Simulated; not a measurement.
ZrS3

```
Zr S
1.0
     0.00000    3.60162    0.00000
    -8.84846   -1.20042    2.98564
     3.93568    0.00000    9.03010
Zr S
4 12
Cartesian
  -3.7298 0.3002 7.3801
  1.3503 0.3002 7.3922
  -1.1830 2.1010 4.6356
  -6.2631 2.1010 4.6236
  -0.1413 0.3002 3.0838
  -5.2214 0.3002 3.0718
  -4.7715 2.1010 8.9319
  0.3086 2.1010 8.9440
  -3.7254 2.1010 5.5128
  1.3547 2.1010 5.5249
  -1.1874 0.3002 6.5029
  -6.2675 0.3002 6.4909
  -2.6921 2.1010 8.9353
  2.3880 2.1010 8.9473
  -2.2207 0.3002 3.0805
  -7.3008 0.3002 3.0684
```

Space group P-1; a cell that goes back to a database of computed crystals (as listed there, or changed since), not necessarily the ambient phase; not relaxed (largest force 2.0 eV/Å).

Method: DFT PBEsol, scalar-relativistic, plane waves, PAW.

### Predict the valence pseudo-density and electron localisation function between the atoms.

Zr–S (2.69 Å): ρ at the midpoint is about 0.34 e/Å³; the ELF peaks at about 0.90 in the valence shell of S, 0.8 Å from its nucleus, and is about 0.40 at the midpoint.

### Does the calculation give a band gap?

It is gapped, with a Kohn–Sham gap of 0.31 eV at the computed k-points, an upper bound to the gap of this method.

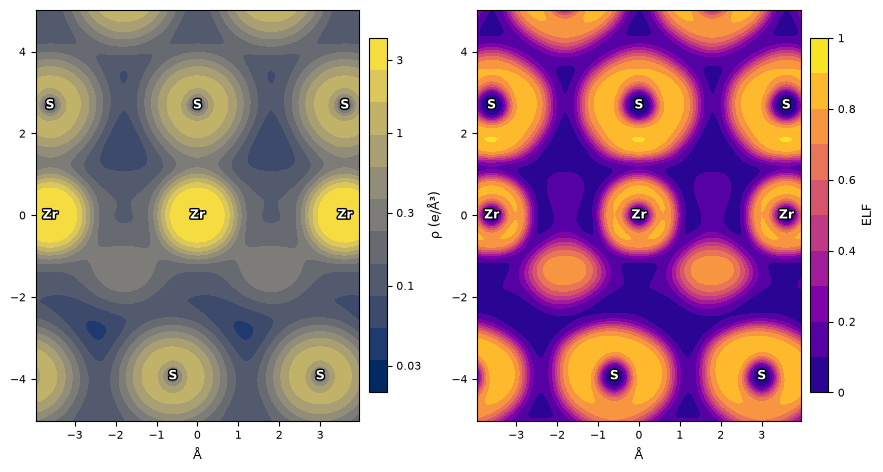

Computed valence pseudo-density and electron localisation function on the (001) plane of the conventional cell, in this order. 

A run of the PBEsol single point behind this (16 atoms in its input) took 31 s (wall time) on 2 threads of Arm Neoverse V2, with a peak memory of 1 GiB. Command: `dft run input.yaml --threads 2 --pin off --max-ram 5120MiB --backend cpu --events-out ev --progress --plain --runs-dir out`. The host was shared with other jobs. The program was a development build.
